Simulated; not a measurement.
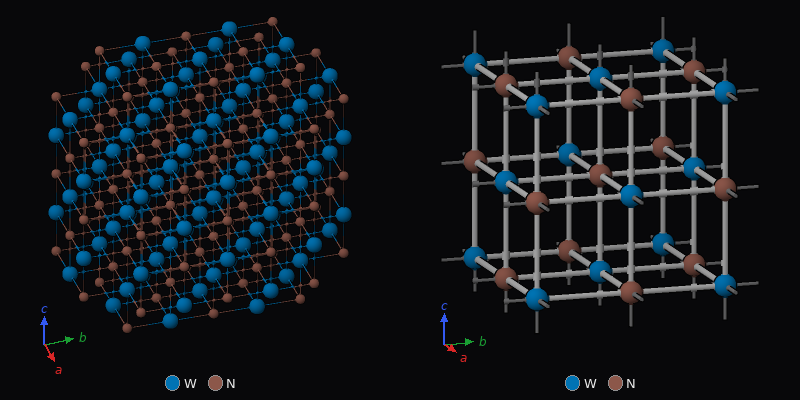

Left: the structure. Right: its underlying net. Nodes are coloured by element. Edges to nodes outside the piece are drawn as stubs.

System WN (space group Fm-3m, No. 225); source of the atomic positions: the end point of a relaxation with DFT PBE, scalar-relativistic, plane waves, PAW.

Bonds are taken as N–W below 2.4 Å; no other contact counts. The graph is simplified in the usual way: terminal and isolated atoms are pruned, two-connected atoms become edges.

The result is a uninodal 6-connected, three-periodic net: W and N are 6-connected nodes. It is the pcu net, known from NaCl, ReO3 and the B-X framework of perovskite. It is a single net, without interpenetration.

```json
{"node": "W and N", "links": "6", "point symbol": "4¹²·6³", "coordination sequence": "6 18 38 66 102 146 198 258"}
```

Cost: the PBE cell relaxation behind this (8 atoms in its input) took 16 s of wall time on one thread of Intel Xeon Platinum 8259CL (Skylake/Cascade Lake), with a peak memory of 0.44 GiB. The host was shared, so the time is rough. The program was a development build.
